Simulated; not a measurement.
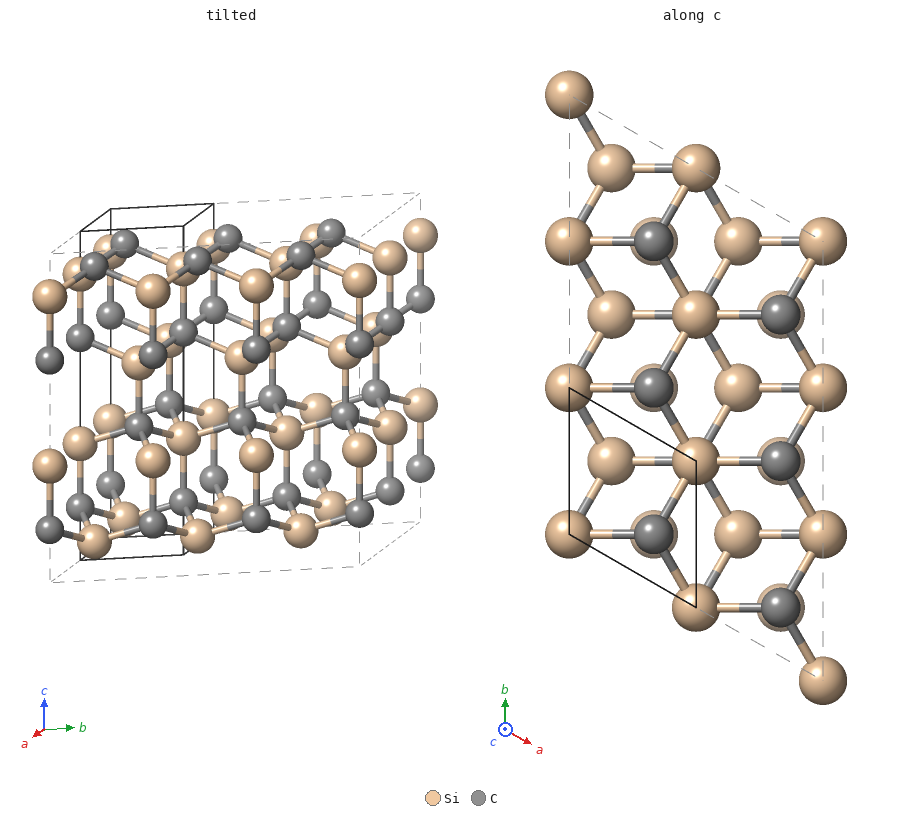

Ball-and-stick model, viewed slightly off an axis and along the c axis. The structure is repeated 2×3×1 times; solid lines mark one conventional unit cell. Cell: a = 3.078 Å, b = 3.078 Å, c = 9.777 Å, α = 90.00°, β = 90.00°, γ = 120.00°.

The solid is SiC. Space group P3m1 (No. 156), lattice primitive hexagonal. Content of the cell: 4 Si, 4 C (Z = 4). The Si atoms are each bonded to four C in a distorted tetrahedral arrangement at about 1.6 to 1.9 Å. About every C there are four Si in a distorted tetrahedral arrangement at about 1.6 to 1.9 Å. The bonds build a three-dimensional framework.

Origin of the cell: a structure listed in the Materials Project. The crystal was then opened or pressed together across a cut. The program was used for an electronic-structure calculation on it.

At this level of theory the cell isn't at rest (compressed, at 12 GPa and forces up to 9.3 eV/Å), so its distances can differ from those at equilibrium, the more so the softer the solid.

Run time: the r2SCAN single point behind this (8 atoms in its input) took 2.3 s of wall time on 2 threads of AMD EPYC 9R45 (Zen 5), with a peak memory of 0.53 GiB. The host was shared, and the program was a development build.
